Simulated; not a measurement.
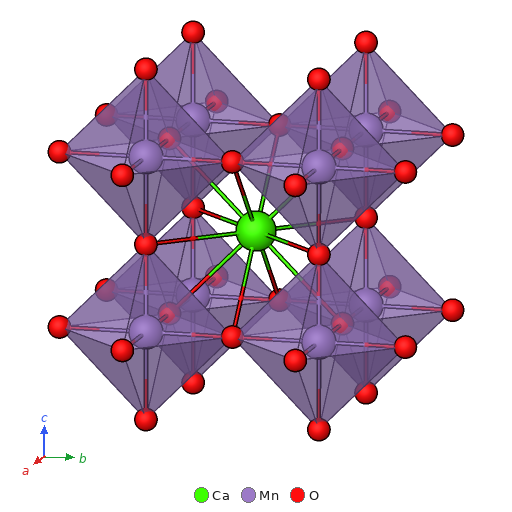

System: CaMnO₃, space group Pm-3m (No. 221). The picture shows the cell.

Starting cell:
```yaml
crystal:
  lattice:
    - [3.80172, 0.00000, 0.00000]
    - [0.00000, 3.80172, 0.00000]
    - [0.00000, 0.00000, 3.80172]
  atoms:
    - { symbol: Ca, position: [0.50000, 0.50000, 0.50000] }
    - { symbol: Mn, position: [0.00000, 0.00000, 0.00000] }
    - { symbol: O, position: [0.50000, 0.00000, 0.00000] }
    - { symbol: O, position: [0.00000, 0.50000, 0.00000] }
    - { symbol: O, position: [0.00000, 0.00000, 0.50000] }
```

Input of one of the runs behind the figure:
```
crystal:
  lattice:
    - [3.801716, 0.0, 0.0]
    - [0.0, 3.801716, 0.0]
    - [0.0, 0.0, 3.801716]
  atoms:
    - { symbol: Ca, position: [0.5, 0.5, 0.5] }
    - { symbol: Mn, position: [0.0, 0.0, 0.0], spin: 4.0 }
    - { symbol: O, position: [0.5, 0.0, 0.0] }
    - { symbol: O, position: [0.0, 0.5, 0.0] }
    - { symbol: O, position: [0.0, 0.0, 0.5] }
basis:
  ecutwfc: 500
kpoints:
  mp_grid: { grid: [10, 10, 10] }
hamiltonian:
  xc: r2scan
scf:
  occupations: { method: gaussian, width: 0.1 }
  lower_state_search: "off"
output:
  forces: true
  stress: true
  eigenvalues: true
  populations: true
magnetization:
  spin_polarized: true
```

Launched with:
```bash
dft run input.yaml --threads 1 --pin off --max-ram 2560MiB --backend cpu --events-out ev --progress --plain --runs-dir out
```

Computed with an electronic-structure code: several magnetic starts of one crystal ranked at fixed atoms, signs over the magnetic atoms (u up, d down), a propagation vector with a half doubling the cell with reversed moments; plane-wave DFT of a periodic cell. Level: r2SCAN.

```csv
setting,value
cell charge,0 e
exact exchange fraction,0
dispersion correction,none
potentials,PAW default
wave cutoff,500 eV
k mesh,10x10x10
occupation rule,Gaussian
occupation width,0.1 eV
```

The k mesh is that of the cell as given; doubled cells use half as many points along the doubled vectors; key: 1 = non-magnetic; 2 = ferromagnetic; 3 = antiferromagnetic doubled q=(1/2 1/2 1/2).

Describe the result: the energy above the lowest of each magnetic start.

Among these starts the lowest is no. 3; the next, no. 2, is 18 meV/atom higher.

```tsv
magnetic start	energy above the lowest (meV/atom)	largest site moment (μB)	final order
no. 1	385	0.000	non-magnetic
no. 2	18	2.481	ferromagnetic
no. 3	0	2.421	antiferromagnetic
```

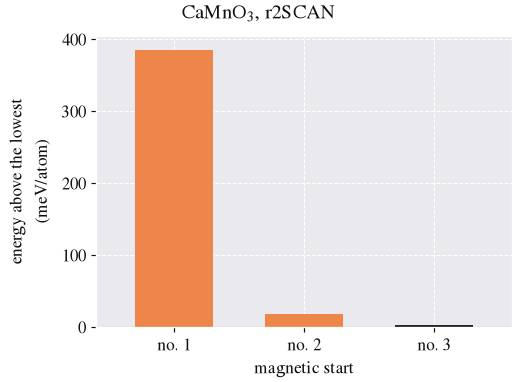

Limits of the calculation: not tested for a lower state; the state may not be the lowest.

Cost: 3 timed runs behind this (r2SCAN single point; inputs of 5 to 10 atoms) took 11 to 44 s of wall time each, on one thread of AMD EPYC 7B13 (Zen 3). The hosts were shared, and the program was a development build.
